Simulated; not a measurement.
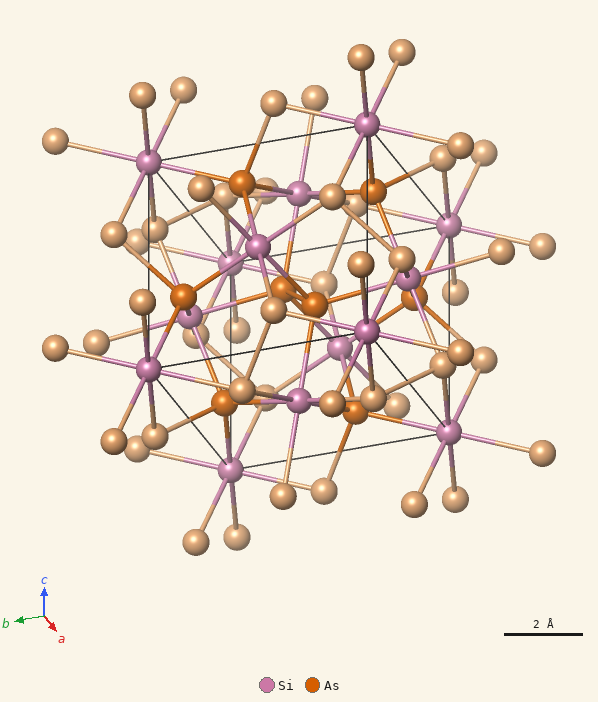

Figure 1. The input geometry (ball-and-stick view of the cell of the calculation, seen at an oblique angle; neighbours outside the cell are drawn fainter). Near neighbours in the crystal (not all of them lie inside the picture): Si has 6 As at 2.52 Å; As has 1 As at 2.42 Å and 3 Si at 2.52 Å.

## Run report: SiAs₂, geometry relaxation (part 1 of 2)

System: SiAs₂ (Pa-3, 12 atoms in the cell).
Method: DFT PBE, scalar-relativistic, plane waves, PAW, no spin polarisation.

The structure derives from an entry of the Crystallography Open Database. It belongs to a series of runs on one base structure; here: structure reported for this formula (Pa-3, No. 205).

### Input
```yaml
crystal:
  lattice:
    - [6.0232, 0.0, 0.0]
    - [0.0, 6.0232, 0.0]
    - [0.0, 0.0, 6.0232]
  atoms:
    - { symbol: Si, position: [0.0, 0.0, 0.0] }
    - { symbol: Si, position: [0.5, 0.0, 0.5] }
    - { symbol: Si, position: [0.5, 0.5, 0.0] }
    - { symbol: Si, position: [0.0, 0.5, 0.5] }
    - { symbol: As, position: [0.3842, 0.3842, 0.3842] }
    - { symbol: As, position: [0.1158, 0.6158, 0.8842] }
    - { symbol: As, position: [0.8842, 0.1158, 0.6158] }
    - { symbol: As, position: [0.6158, 0.8842, 0.1158] }
    - { symbol: As, position: [0.6158, 0.6158, 0.6158] }
    - { symbol: As, position: [0.8842, 0.3842, 0.1158] }
    - { symbol: As, position: [0.1158, 0.8842, 0.3842] }
    - { symbol: As, position: [0.3842, 0.1158, 0.8842] }
basis:
  ecutwfc: 420
kpoints:
  mp_grid: { grid: [6, 6, 6] }
hamiltonian:
  xc: pbe
scf:
  occupations: { method: gaussian, width: 0.1 }
output:
  forces: true
  stress: true
  eigenvalues: true
relax:
  adjacent_minimum: "off"
  f_tol: 0.01
  max_steps: 80
  cell: { stress_tol: 0.05 }
```

Launched with:
```bash
dft run input.yaml --threads 1 --pin off --max-ram 2560MiB --backend cpu --events-out ev --progress --plain --runs-dir out
```

### The program's output
```
Engine: dft, aarch64-unknown-linux-gnu
Pseudopotentials: kind: paw
Pseudopotential: Si, paw, valence charge 4, recommended cutoff 420 eV (normal), Si.paw
Pseudopotential: As, paw, valence charge 15, recommended cutoff 420 eV (normal), As.paw
Functional definition: PBE
  parameter kappa = 0.804
  parameter beta = 0.06672455060314922
  exchange = pbe_x(kappa = kappa, mu = beta*pi^2/3)
  correlation = pbe_c(beta = beta)
Crystal: 12 atoms, lattice volume = 218.515 Å³
Basis set: ecut = 420 eV, 4337 PW (Γ), exchange–correlation on 90×90×90 points (8 copies of the dense FFT grid, shifted against one another)
Bands: 82, of which v1, the nominal top of the filled ones, is band 68 counted from 1 (67 counted from 0)
Symmetry: 24 space group operations
Space group: Pa-3 (ITA 205), of the structure as read, at distance tolerance 6.0e-5 Å
k-points: 24 of 216
Non-local potential: Si, projectors of the file, l = 0: 2, l = 1: 2, l = 2: 2
Non-local potential: As, projectors of the file, l = 0: 2, l = 1: 2, l = 2: 3, l = 3: 1
PAW form: soft (Blöchl's): semilocal exchange-correlation on the pseudo side does not see the compensation charge
PAW one-centre angular grid: Si, 110 points (default); XC on 64 Gauss nodes
PAW one-centre angular grid: As, 590 points (default); XC on 64 Gauss nodes
Initial density: superposition of atomic densities (neutral atoms: chi_scale 0, normalization atom), corrected by the library's trained network
Initial wavefunctions: pseudopotential atomic-orbital guess
Functional: x = pbe(κ = 0.804, μ = 0.2195149727645171), c = pbe(β = 0.06672455060314922)
SCF iter   1: F=—  HF=-41391.754708 eV  |F-HF|=—  |Δ(HF+E_count)|=         —  Δρ=1.80e-3  dr2=6.81e-3  ethr=1.77e-3  ⟨swp⟩=5.9  Hψ=7422  notcnv=0  defer=12
preconditioner: auto → Kerker (q_TF=auto, 2.521 Å⁻¹)  [metal: Δε(μ)=0.029 eV  Ē_g=9.108 eV  σ=0.100 eV  W_gap=0.16  n_scr=56 (ndim 8)  ℏωp=18.8 eV  f_vac=0.000  D(μ)=3.85/eV (n_scr^D=18)]
SCF iter   2: F=—  HF=-41391.752920 eV  |F-HF|=—  |Δ(HF+E_count)|=   1.79e-3  Δρ=1.08e-3  dr2=2.62e-3  ethr=5.01e-6  ⟨swp⟩=2.0  Hψ=2403  notcnv=0  defer=14
SCF iter   3: F=—  HF=-41391.752830 eV  |F-HF|=—  |Δ(HF+E_count)|=   9.04e-5  Δρ=1.76e-4  dr2=8.61e-5  ethr=1.93e-6  ⟨swp⟩=2.0  Hψ=2475  notcnv=0  defer=14
SCF iter   4: F=—  HF=-41391.752830 eV  |F-HF|=—  |Δ(HF+E_count)|=   3.45e-7  Δρ=5.92e-5  dr2=1.10e-5  ethr=6.33e-8  ⟨swp⟩=2.0  Hψ=3431  notcnv=0  defer=14
SCF iter   5: F=—  HF=-41391.752829 eV  |F-HF|=—  |Δ(HF+E_count)|=   1.18e-6  Δρ=2.84e-5  dr2=2.31e-6  ethr=8.09e-9  ⟨swp⟩=2.0  Hψ=3435  notcnv=0  defer=14
SCF iter   6: F=—  HF=-41391.752827 eV  |F-HF|=—  |Δ(HF+E_count)|=   1.94e-6  Δρ=1.35e-5  dr2=5.66e-7  ethr=1.70e-9  ⟨swp⟩=2.0  Hψ=3435  notcnv=0  defer=14
SCF iter   7: F=-41391.752827 eV  HF=-41391.752827 eV  |F-HF|=1.85e-8  |Δ(HF+E_count)|=   2.64e-7  Δρ=3.65e-6  dr2=4.22e-8  ethr=7.35e-11  ⟨swp⟩=6.6  Hψ=9134  notcnv=0
SCF 1 converged in 7 iterations: F = -41391.752827 eV  dr2 = 4.22e-8
  greatest PAW one-centre occupation: 0.999 electrons in one spin orbital (limit 2), on the As atom at site 11 (counted from 0), in its partial waves of l = 2
relax step   1: F+E_penalty+E_count = -41391.75282688 eV  Δ(F+E_penalty+E_count) = +0.000e0 eV  max|allowed force component| = 4.668e-2 eV/Å  Δτ_max = 0.0000 Å  P = +3.568 GPa  Ω = 218.515 Å³  (7 SCF iters, dr2 threshold 1.00e-7 eV, accepted)
Crystal: 12 atoms, lattice volume = 227.215 Å³
Basis set: ecut = 420 eV, 4385 PW (Γ), exchange–correlation on 90×90×90 points (8 copies of the dense FFT grid, shifted against one another)
Initial density: handed on by an earlier stage of this run
Initial wavefunctions: those handed on with the density
iter 1 solved again at ethr=6.12e-6 eV; its pass at ethr=3.10e-3 eV (dr2=8.33e-3 eV) is discarded
SCF iter   1: F=—  HF=-41391.846963 eV  |F-HF|=—  |Δ(HF+E_count)|=         —  Δρ=1.85e-3  dr2=8.54e-3  ethr=6.12e-6  ⟨swp⟩=1.8  Hψ=8613  notcnv=0
preconditioner: auto → Kerker (q_TF=auto, 2.505 Å⁻¹)  [metal: Δε(μ)=0.027 eV  Ē_g=8.895 eV  σ=0.100 eV  W_gap=0.15  n_scr=56 (ndim 8)  ℏωp=18.4 eV  f_vac=0.000  D(μ)=3.97/eV (n_scr^D=18)]
SCF iter   2: F=—  HF=-41391.846177 eV  |F-HF|=—  |Δ(HF+E_count)|=   7.86e-4  Δρ=1.24e-3  dr2=3.99e-3  ethr=6.12e-6  ⟨swp⟩=1.0  Hψ=1968  notcnv=0
SCF iter   3: F=—  HF=-41391.845800 eV  |F-HF|=—  |Δ(HF+E_count)|=   3.77e-4  Δρ=1.93e-4  dr2=1.16e-4  ethr=2.93e-6  ⟨swp⟩=2.0  Hψ=2345  notcnv=0
SCF iter   4: F=—  HF=-41391.845806 eV  |F-HF|=—  |Δ(HF+E_count)|=   6.29e-6  Δρ=9.10e-5  dr2=2.06e-5  ethr=8.53e-8  ⟨swp⟩=2.0  Hψ=3604  notcnv=0
SCF iter   5: F=—  HF=-41391.845813 eV  |F-HF|=—  |Δ(HF+E_count)|=   7.00e-6  Δρ=3.31e-5  dr2=2.58e-6  ethr=1.51e-8  ⟨swp⟩=2.0  Hψ=3604  notcnv=0
SCF iter   6: F=-41391.845814 eV  HF=-41391.845814 eV  |F-HF|=1.77e-8  |Δ(HF+E_count)|=   1.05e-6  Δρ=5.07e-6  dr2=5.99e-8  ethr=8.82e-10  ⟨swp⟩=6.6  Hψ=8524  notcnv=0
SCF 2 converged in 6 iterations: F = -41391.845814 eV  dr2 = 5.99e-8
relax step   2: F+E_penalty+E_count = -41391.84581448 eV  Δ(F+E_penalty+E_count) = -9.299e-2 eV  max|allowed force component| = 4.810e-3 eV/Å  Δτ_max = 0.0038 Å  P = +0.084 GPa  Ω = 227.215 Å³  energy of the carried Pulay correction = -1.362e-3 eV  (6 SCF iters, dr2 threshold 1.20e-6 eV, accepted)
Crystal: 12 atoms, lattice volume = 227.415 Å³
Basis set: ecut = 420 eV, 4457 PW (Γ), exchange–correlation on 90×90×90 points (8 copies of the dense FFT grid, shifted against one another)
iter 1 solved again at ethr=3.12e-9 eV; its pass at ethr=3.10e-3 eV (dr2=4.24e-6 eV) is discarded
SCF iter   1: F=—  HF=-41391.845851 eV  |F-HF|=—  |Δ(HF+E_count)|=         —  Δρ=4.24e-5  dr2=4.01e-6  ethr=3.12e-9  ⟨swp⟩=2.6  Hψ=8095  notcnv=0
preconditioner: auto → Kerker (q_TF=auto, 2.504 Å⁻¹)  [metal: Δε(μ)=0.028 eV  Ē_g=8.891 eV  σ=0.100 eV  W_gap=0.16  n_scr=56 (ndim 8)  ℏωp=18.4 eV  f_vac=0.000  D(μ)=3.98/eV (n_scr^D=18)]
SCF iter   2: F=—  HF=-41391.845851 eV  |F-HF|=—  |Δ(HF+E_count)|=   1.07e-7  Δρ=2.83e-5  dr2=1.95e-6  ethr=2.95e-9  ⟨swp⟩=1.0  Hψ=1968  notcnv=0
SCF iter   3: F=—  HF=-41391.845851 eV  |F-HF|=—  |Δ(HF+E_count)|=   6.75e-8  Δρ=4.85e-6  dr2=6.47e-8  ethr=1.44e-9  ⟨swp⟩=2.2  Hψ=2646  notcnv=0
SCF iter   4: F=—  HF=-41391.845851 eV  |F-HF|=—  |Δ(HF+E_count)|=   9.71e-9  Δρ=3.05e-6  dr2=1.96e-8  ethr=1.31e-11  ⟨swp⟩=4.5  Hψ=7233  notcnv=0
SCF iter   5: F=-41391.845851 eV  HF=-41391.845851 eV  |F-HF|=4.87e-10  |Δ(HF+E_count)|=   1.27e-8  Δρ=6.46e-7  dr2=1.19e-9  ethr=1.31e-11  ⟨swp⟩=4.0  Hψ=5974  notcnv=0
SCF 3 converged in 5 iterations: F = -41391.845851 eV  dr2 = 1.19e-9
  greatest PAW one-centre occupation: 0.999 electrons in one spin orbital (limit 2), on the As atom at site 10 (counted from 0), in its partial waves of l = 2
relax step   3: F+E_penalty+E_count = -41391.84585117 eV  Δ(F+E_penalty+E_count) = -3.669e-5 eV  max|allowed force component| = 7.704e-4 eV/Å  Δτ_max = 0.0003 Å  P = +0.006 GPa  Ω = 227.415 Å³  energy of the carried Pulay correction = -1.392e-3 eV  (5 SCF iters, dr2 threshold 1.78e-8 eV, accepted)
Initial wavefunctions: pseudopotential atomic-orbital guess (no wavefunctions were taken with the density)
iter 1 solved again at ethr=1.13e-8 eV; its pass at ethr=3.10e-3 eV (dr2=1.54e-5 eV) is discarded
SCF iter   1: F=—  HF=-41391.847432 eV  |F-HF|=—  |Δ(HF+E_count)|=         —  Δρ=3.76e-5  dr2=3.40e-7  ethr=1.13e-8  ⟨swp⟩=3.1  Hψ=12119  notcnv=0
SCF iter   2: F=—  HF=-41391.847422 eV  |F-HF|=—  |Δ(HF+E_count)|=   9.58e-6  Δρ=2.20e-5  dr2=2.35e-7  ethr=2.50e-10  ⟨swp⟩=2.0  Hψ=3604  notcnv=0
SCF iter   3: F=—  HF=-41391.847426 eV  |F-HF|=—  |Δ(HF+E_count)|=   3.05e-6  Δρ=8.72e-6  dr2=4.67e-8  ethr=1.73e-10  ⟨swp⟩=2.2  Hψ=2596  notcnv=0
SCF iter   4: F=—  HF=-41391.847426 eV  |F-HF|=—  |Δ(HF+E_count)|=   3.68e-7  Δρ=9.86e-7  dr2=9.19e-10  ethr=3.44e-11  ⟨swp⟩=2.1  Hψ=2724  notcnv=0
SCF iter   5: F=-41391.847426 eV  HF=-41391.847426 eV  |F-HF|=0.00e0  |Δ(HF+E_count)|=   4.79e-9  Δρ=8.80e-8  dr2=1.60e-11  ethr=1.00e-12  ⟨swp⟩=3.2  Hψ=7652  notcnv=0
SCF 4 converged in 5 iterations: F = -41391.847426 eV  dr2 = 1.60e-11
  greatest PAW one-centre occupation: 0.999 electrons in one spin orbital (limit 2), on the As atom at site 9 (counted from 0), in its partial waves of l = 2
relax step   4: F+E_penalty+E_count = -41391.84742591 eV  Δ(F+E_penalty+E_count) = -1.575e-3 eV  max|allowed force component| = 7.545e-4 eV/Å  Δτ_max = 0.0000 Å  P = +0.014 GPa  Ω = 227.415 Å³  stress off target by 1.39e-2 GPa  SCF on the basis re-selected at this cell (its energy is not comparable with the rows above)  (5 SCF iters)
```

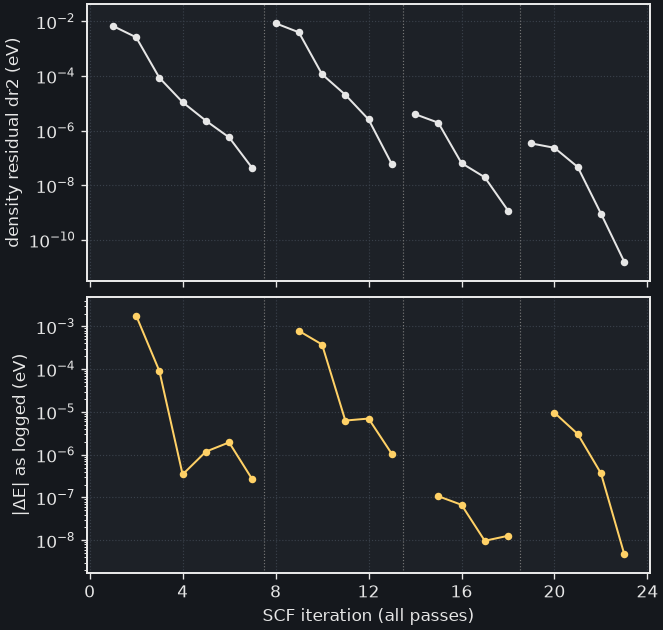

Figure 2. Convergence of the self-consistent field: density residual dr2 and size of the energy change against the SCF iteration. The dotted lines part the SCF passes of the relaxation: geometry steps, rejected trials and re-solves on a re-selected basis. The passes take 7, 6, 5 and 5 iterations.

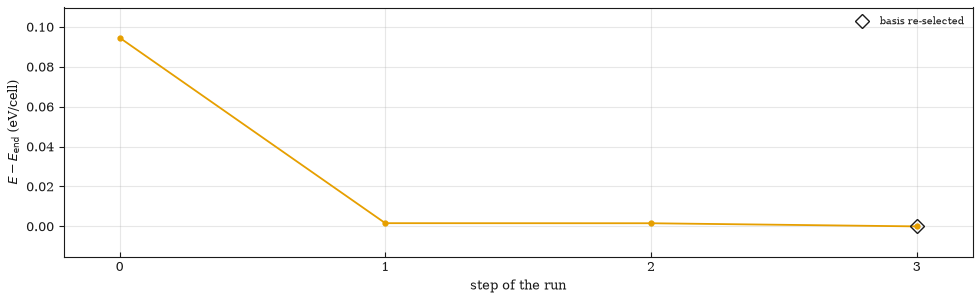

Figure 3. Progress of the relaxation, step by step (the first geometry is step 0 here and step 1 in the log).

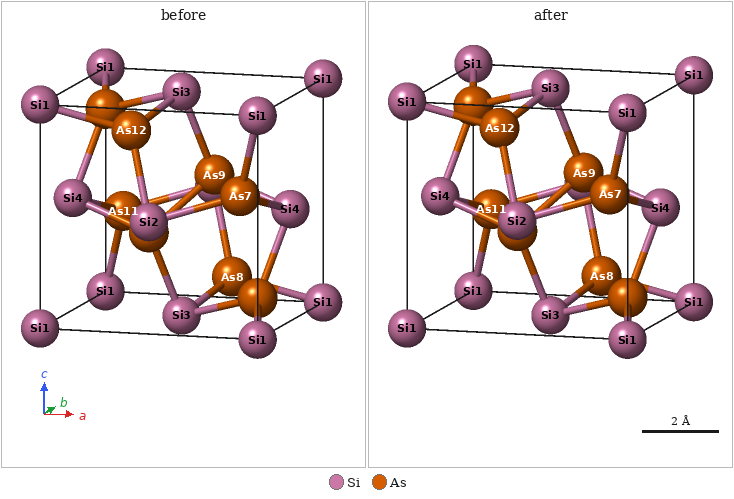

Figure 4. Before (left) and after (right) the relaxation, at one scale (ball-and-stick view of the cell of the calculation, seen slightly off an axis). No atom moves by more than 0.005 Å relative to the cell. The drawn cell changes as follows: a = b = c 6.023 → 6.104 Å (+1.3 %); the volume changes by +4.1 %. Distances before and after: Si1–As10 2.516 → 2.550 Å, As5–As9 2.416 → 2.441 Å. The space group stays Pa-3 (No. 205). The energy falls by 93.0 meV per cell of the calculation in 2 geometry steps. Largest force component: 0.047 eV/Å at the start, 0.00076 eV/Å at the end. The pressure goes from 3.57 to 0.01 GPa. A last SCF at the same geometry on a re-selected plane-wave basis shifts the energy by −1.6 meV per cell of the calculation. (Atoms are counted from 1 in the order of the input.)

```
basis re-selected at this cell: Δ(F+E_penalty+E_count) = -1.575e-3 eV, ΔP = +0.008 GPa vs the last step (what re-selecting the basis moved, of the pressure what is left beyond the Pulay correction that the steps carried, after the strain that the cell walked since its last selection, with what the two solves' SCF thresholds leave and, on support functions, any second-order correction that the steps lacked; it is no measure of the basis error at this ecutwfc). This SCF's stress stands 1.39e-2 GPa from its target on what of the cell is left free (relax.cell.stress_tol is 5.00e-2 GPa) and its largest allowed force component is 7.55e-4 eV/Å (relax.f_tol is 1.00e-2 eV/Å): within both
SCF converged after 5 iterations
Free energy (F): -41391.847426 eV
Harris-Foulkes:  -41391.847426 eV  (|F-HF|=0.00e0)
Internal energy: -41391.827511 eV  (E = F + TS)
E sigma→0 (E₀):  -41391.837468 eV
Entropy (-TS):   -0.019915 eV (-1.660 meV/atom)
Fermi energy:    10.649571 eV
```

The PBE cell relaxation behind this (12 atoms in its input) took 1.7 min on one thread of Arm Neoverse V2, with a peak memory of 0.66 GiB. The host was shared, and the program was a development build.
